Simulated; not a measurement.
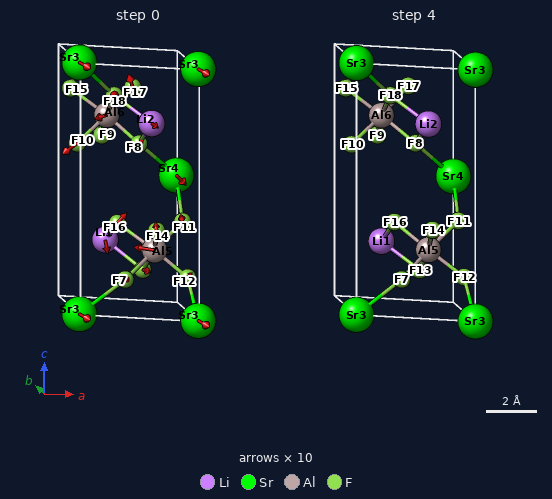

The structure of solid SrLiAlF6 (set up in P1) before (left) and after (right) a relaxation, at one scale. The red arrows give the displacements, 10 times their true length.

The picture is a ball-and-stick view of the cell of the calculation, seen slightly off an axis.

Theory: DFT PBEsol, scalar-relativistic, plane waves, PAW. Set-up: plane-wave cutoff 420 eV; k-point mesh 3 × 3 × 2; occupations gaussian; smearing width 0.02 eV; mesh shifted by (0, 0, 0.5); no spin polarisation; atoms relaxed in a fixed cell; force threshold 0.03 eV/Å; at most 25 steps.

Question: What changed between the two?

Answer: The largest move is that of Al5, 0.10 Å along [−3 1 0]. Largest moves by element: Al 0.10 Å, F 0.10 Å, Sr 0.09 Å, Li 0.06 Å. The cell stays as it was. Among the contacts that change: Sr3–F12 2.328 → 2.419 Å, Al5–F16 1.909 → 1.818 Å, Sr3–F15 2.506 → 2.420 Å, Al5–F12 1.734 → 1.818 Å. Among the angles between lasting bonds that change: F13–Al5–F14 167.8° → 173.9°, Li2–F10–Sr4 116.3° → 122.3°, F13–Al5–F16 79.5° → 85.4°. The space group (tolerance 0.01 Å) goes from P1 (No. 1) to P-31c (No. 163). The energy falls by 20.7 meV per atom in 3 accepted moves (4 points after the start). The largest force component goes from 2.5 to 0.0018 eV/Å. 1 step only repeated the SCF at the same geometry. Cost: 4.8 s on 8 threads of AMD EPYC 9R45 96-Core Processor (Zen 5) (shared host), peak memory 0.98 GiB.
